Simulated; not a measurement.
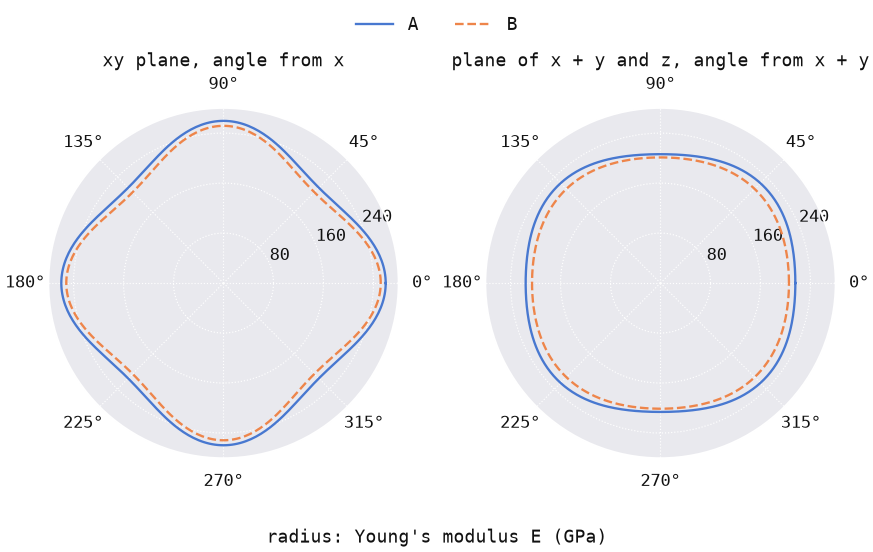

The figure compares two calculations of the directional Young's modulus. The first is for TaRu, space group P4/mmm (No. 123).

The given structure:
```
CELL_PARAMETERS angstrom
3.00714 0.00000 0.00000
0.00000 3.00714 0.00000
0.00000 0.00000 3.35726
ATOMIC_POSITIONS crystal
Ta 0.50000 0.50000 0.50000
Ru 0.00000 0.00000 0.00000
```

Method: elastic stress-strain coefficients at zero temperature from small strains of the given cell, Voigt order xx yy zz yz xz xy, Cartesian axes of the cell vectors; plane waves with PAW datasets, Γ-centred k mesh. Level: PBEsol, no spin polarisation.

- wave cutoff: 420 eV
- k mesh: 14×14×12
- occupations: Fermi–Dirac
- smearing width: 0.15 eV
- ions: relaxed
- strain amplitude: 0.005

In the second, the cell is expanded by 1.4 % in volume, to 15.39 Å³/atom.

Q: Which of A and B is the second calculation, and what did the change do?

A: B. The bulk modulus falls from 297.5 to 280.6 GPa (−5.7 %), the shear modulus falls from 84.9 to 81.0 GPa (−4.6 %), the least Young's modulus over all directions falls from 206.3 to 201.1 GPa (−2.5 %) and the largest falls from 259.6 to 251.7 GPa (−3.0 %). The shift of the bulk modulus amounts to a pressure derivative K′ = −d ln K/d ln V of 4.22.

For both, limits of the calculation: metal sensitive to the k mesh.

Cost: two timed runs behind this (PBEsol elastic-constant; inputs of 2 atoms) took 5.5 min of wall time each, on one thread of AMD EPYC 7R43 (Zen 3). Launch command: `dft run input.yaml --threads 1 --pin off --max-ram 3072MiB --backend cpu --events-out ev --progress --plain --runs-dir out`. The hosts were shared, so the times are rough. The program was a development build.
